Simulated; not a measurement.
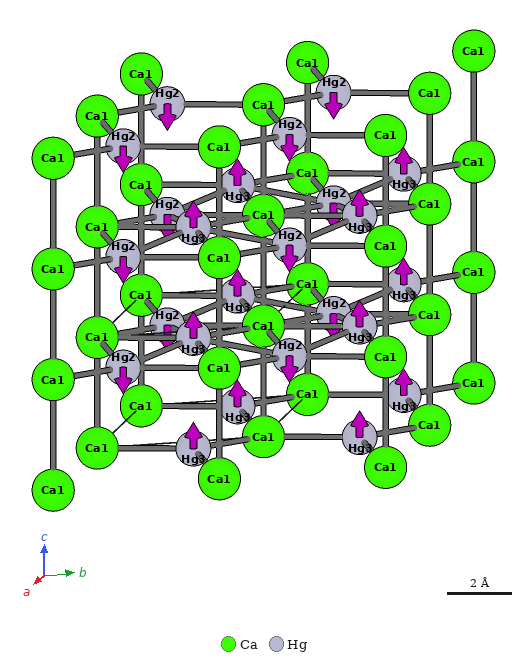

A symmetric starting cell of CaHg2. The purple arrows show how the atoms are displaced (without the part that the change of the cell carries along), magnified 5 times. Besides, the cell is strained by −4.3 % along c and −1.3 % across it (volume −6.7 %). The picture is a ball-and-stick view of the cell of the calculation, repeated 2 × 2 × 3 with one cell outlined, seen slightly off an axis.

These are results of DFT PBE, scalar-relativistic, plane waves, PAW, not measurements. (plane-wave cutoff 420 eV; k-point mesh 9 × 9 × 12; occupations gaussian; smearing width 0.1 eV; no spin polarisation)

> How are the atoms displaced, and what does the calculation give?

The Hg atoms are displaced by 0.18 Å relative to the cell: Hg3 0.18 Å along +c. No relaxation follows. The starting cell wasn't computed here and needn't be at equilibrium, so the pressure needn't be due to the change alone. The pressure is 1.4 GPa (not all of it need come from the change, since the unchanged cell can be under pressure at this level too). The principal stresses (compression positive) are 1.5 GPa along c and 1.4 GPa across it. The largest forces, 0.099 eV/Å, act on Hg2 and Hg3; on Hg2 it points along −c. The forces point along the displacements, not back (cosine 1.00). Some distances before and after: Ca–Ca 3.590 → 3.436 Å, Ca–Hg 3.127 → 3.102 Å, Hg–Hg 3.144 → 3.163 Å. The space group stays P-3m1 (No. 164).

Timing: the PBE single point behind this (3 atoms in its input) took 5.5 s (wall time) on one thread (processor not recorded). The program was a development build.
